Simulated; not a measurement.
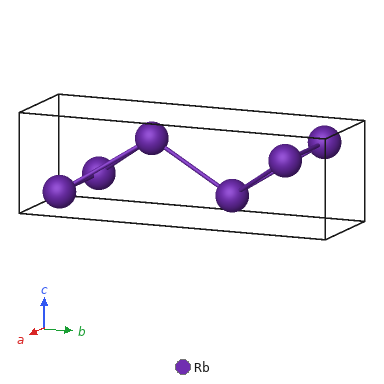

System: Rb, space group Cmcm (No. 63). The picture shows the conventional cell.

The given structure:
```
CELL_PARAMETERS angstrom
4.83870 0.00000 0.00000
0.00000 4.69500 0.00000
0.00000 0.00000 15.67620
ATOMIC_POSITIONS crystal
Rb 0.25040 0.25000 0.88140
Rb 0.24960 0.75000 0.38140
Rb 0.75040 0.25000 0.61860
Rb 0.74960 0.75000 0.11860
```

Computed with an electronic-structure code: volume, enthalpy and cell of a crystal along a series of hydrostatic pressures at zero temperature, keeping its symmetry; changes are against the given cell; the k mesh follows the cell and the gap; plane waves with PAW datasets, Γ-centred k mesh. Level: PBEsol, no spin polarisation.

- wave cutoff: 420 eV
- occupations: Gaussian
- k mesh at zero pressure: 8×10×4
- smearing width at zero pressure: 0.1 eV

What does the calculation give for the volume change and change of a against applied pressure? The applied pressure takes the values 0, 3, 8, 15, 30, 60 GPa.

The volume change falls from 0.00 % at applied pressure 0 GPa to −80.94 % at 60 GPa. The change of a goes from 0.00 % at applied pressure 0 GPa to −35.46 % at 60 GPa, not monotonically. The solid is metallic at every point.

```json
{"applied pressure (GPa)": "0", "volume change (%)": "0.00", "change of a (%)": "0.00"}
{"applied pressure (GPa)": "3", "volume change (%)": "-37.73", "change of a (%)": "-14.43"}
{"applied pressure (GPa)": "8", "volume change (%)": "-55.34", "change of a (%)": "-23.55"}
{"applied pressure (GPa)": "15", "volume change (%)": "-67.61", "change of a (%)": "-31.58"}
{"applied pressure (GPa)": "30", "volume change (%)": "-76.43", "change of a (%)": "-27.96"}
{"applied pressure (GPa)": "60", "volume change (%)": "-80.94", "change of a (%)": "-35.46"}
```

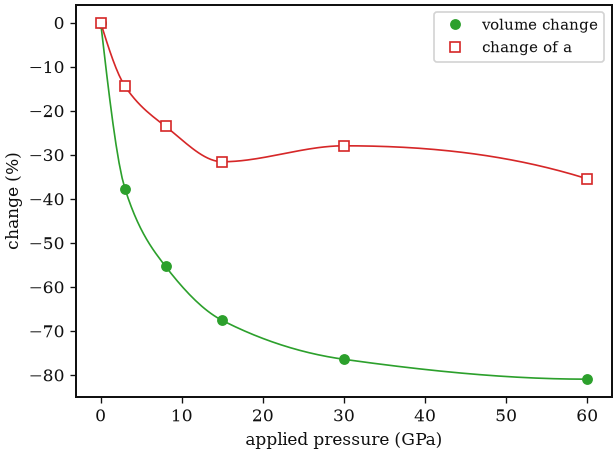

Note: far from the equilibrium volume; structure snapped to symmetry.

Time and hardware: 6 timed runs behind this (inputs of 4 atoms) took 2.2 to 4.9 min of wall time each (median 3.4 min), on one thread of Arm Neoverse V1 or Intel Xeon Platinum 8259CL (Skylake/Cascade Lake). For example: PBEsol cell relaxation, 3.9 min. Launch command: `dft run input.yaml --threads 1 --pin off --max-ram 2560MiB --backend cpu --events-out ev --progress --plain --runs-dir out`. The hosts were shared, and the program was a development build.
